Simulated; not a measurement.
A series of calculations on YSe

Part 1: Scan

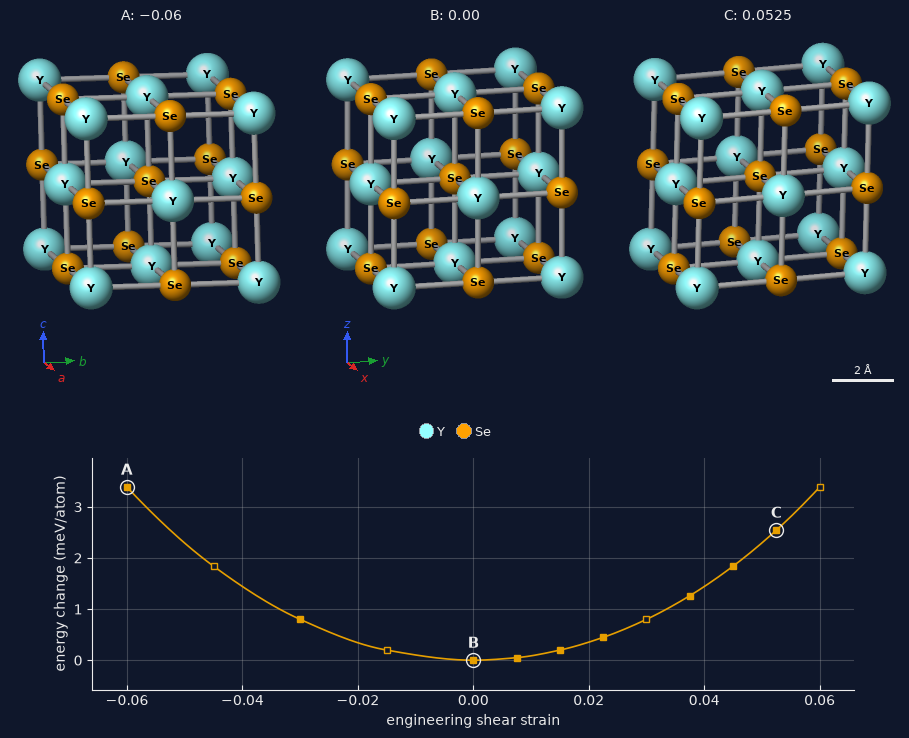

A scan of a crystal of YSe (Fm-3m): the cell is strained in shear in the yz plane, with the atoms kept at their fractional coordinates. x, y and z are the Cartesian axes of the input. The lettered frames are marked on the plot. Hollow markers are points alike by symmetry, not computed again. The picture is a ball-and-stick view of the conventional cell (4 times the calculation's cell), seen slightly off an axis. Lengths and directions refer to the drawn axes.

Computed with an electronic-structure code, DFT PBEsol, scalar-relativistic, plane waves, PAW. (plane-wave cutoff 420 eV; k-point mesh 14 × 14 × 14; occupations gaussian; smearing width 0.15 eV; no spin polarisation). Energies (free energies at the smearing named) are counted from the cell as listed in its source, which wasn't relaxed.

Question: Read off the main features of the energy profile.

Answer: Of the computed points the lowest is at the strain 0.00, 0.00 meV/atom. The end points stand at 3.39 meV/atom (−0.06) and 3.39 meV/atom (0.06). The unrelaxed reference is under a pressure of −2.5 GPa. The distortion takes the space group from Fm-3m to Immm. At the strain −0.06 the cell of the drawing goes b 5.750 → 5.753 Å, c 5.750 → 5.753 Å, α 90.0° → 93.4°.

Part 2: Scan

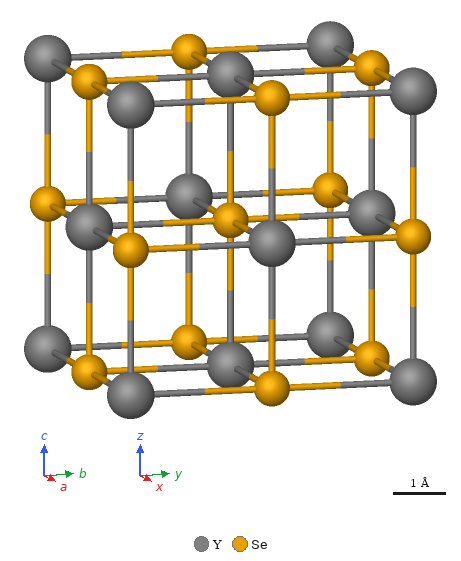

Energy scan for a crystal of YSe (Fm-3m), in which the cell is strained equally along x and y and separately along z, with the atoms kept at their fractional coordinates. x, y and z are the Cartesian axes of the input. The picture shows the reference cell. Style: ball-and-stick. Shown: the conventional cell (4 times the calculation's cell), slightly off an axis. Lengths and directions refer to the drawn axes.

Theory: DFT r2SCAN, scalar-relativistic, plane waves, PAW. Settings: plane-wave cutoff 500 eV; k-point mesh 14 × 14 × 14; occupations gaussian; smearing width 0.15 eV; no spin polarisation. Energies (free energies at the smearing named) are counted from the cell as listed in its source, which wasn't relaxed.

```
Y Se
1.0
     0.00000    2.87500    2.87500
     2.87500    0.00000    2.87500
     2.87500    2.87500    0.00000
Y Se
1 1
Direct
  0.00000 0.00000 0.00000
  0.50000 0.50000 0.50000
```

Question: Predict the energy profile on a grid with rows −0.030, −0.015, 0.000, 0.015, 0.030 and columns −0.030, −0.015, 0.000, 0.015, 0.030 (strain along x and y; strain along z).

Answer: Rows: strain along x and y; columns: strain along z; values in meV/atom.

```
        −0.030  −0.015  0.000  0.015  0.030
−0.030    63.0    46.8   39.1   38.5   43.8
−0.015    31.3    16.6   10.3   11.1   17.8
 0.000    18.0     4.8    0.0    2.3   10.5
 0.015    20.3     8.6    5.4    9.2   18.9
 0.030    35.6    25.5   23.9   29.3   40.5
```

In pairs of (strain along x and y; strain along z): the lowest computed point lies at (0.000, 0.000) (0.0 meV/atom), the highest at (−0.030, −0.030) (63.0 meV/atom). The valley is tilted: raising the in-plane strain is made harder by raising the strain along z. Over the ranges scanned the energy rises more along the first axis, the in-plane strain. The pressure runs from −5.8 GPa at (0.030, 0.030) to 10.0 GPa at (−0.030, −0.030).

As a map, interpolated between the computed points (dots):

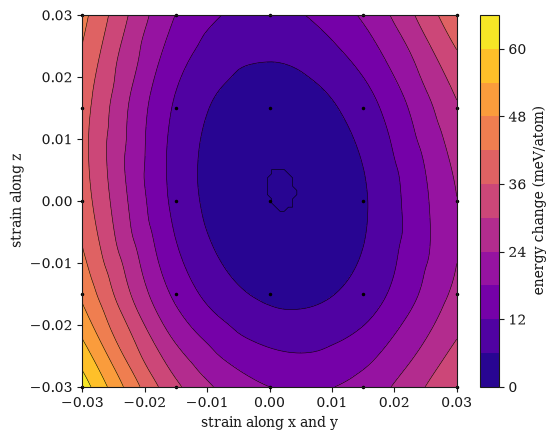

Part 3: Energy map

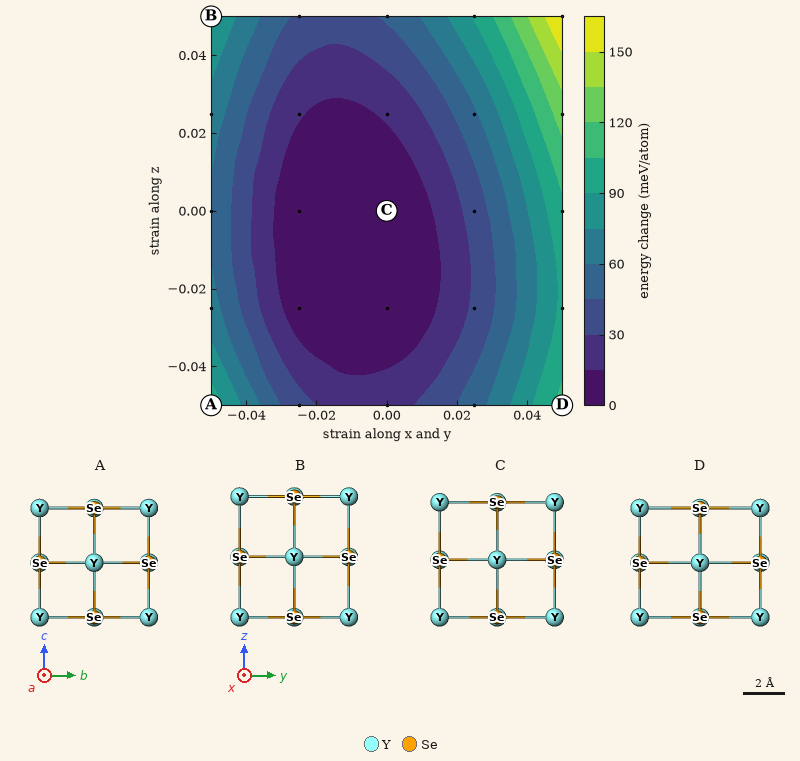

A crystal of YSe (Fm-3m): the cell is strained equally along x and y and separately along z, with the atoms kept at their fractional coordinates. x, y and z are the Cartesian axes of the input. The map is interpolated between the computed points (dots). The lettered frames are marked on it. A ball-and-stick model of the conventional cell (4 times the calculation's cell), seen along the a axis. Lengths and directions refer to the drawn axes.

Theory: DFT PBEsol, scalar-relativistic, plane waves, PAW. Set-up: plane-wave cutoff 420 eV; k-point mesh 14 × 14 × 14; occupations gaussian; smearing width 0.15 eV; no spin polarisation. Energies (free energies at the smearing named) are counted from the cell as listed in its source, which wasn't relaxed.

Question: Describe the energy landscape.

Answer: In pairs of (strain along x and y; strain along z): the lowest computed point lies at (0.000, 0.000) (0.0 meV/atom), the highest at (0.050, 0.050) (164.6 meV/atom). The valley is tilted: raising the in-plane strain is made harder by raising the strain along z. Over the ranges scanned the energy rises more along the first axis, the in-plane strain. The pressure runs from −10.3 GPa at (0.050, 0.050) to 13.9 GPa at (−0.050, −0.050). The frames lie at A (−0.050, −0.050): 97.9 meV/atom, B (−0.050, 0.050): 89.5 meV/atom, C (0.000, 0.000): 0.0 meV/atom, D (0.050, −0.050): 109.4 meV/atom.

Wall times with 2 atoms in the input, where recorded: PBEsol single point (33 runs), 4.4 to 24 s each; r2SCAN single point (25 runs), 9.9 to 38 s each. They ran on one thread of Arm Neoverse V1 or Arm Neoverse V2. Launch command: `dft run input.yaml --threads 1 --pin off --max-ram 2560MiB --backend cpu --events-out ev --progress --plain --runs-dir out`. This isn't a like-for-like benchmark. The hosts were shared, so the times are rough. The program was a development build.
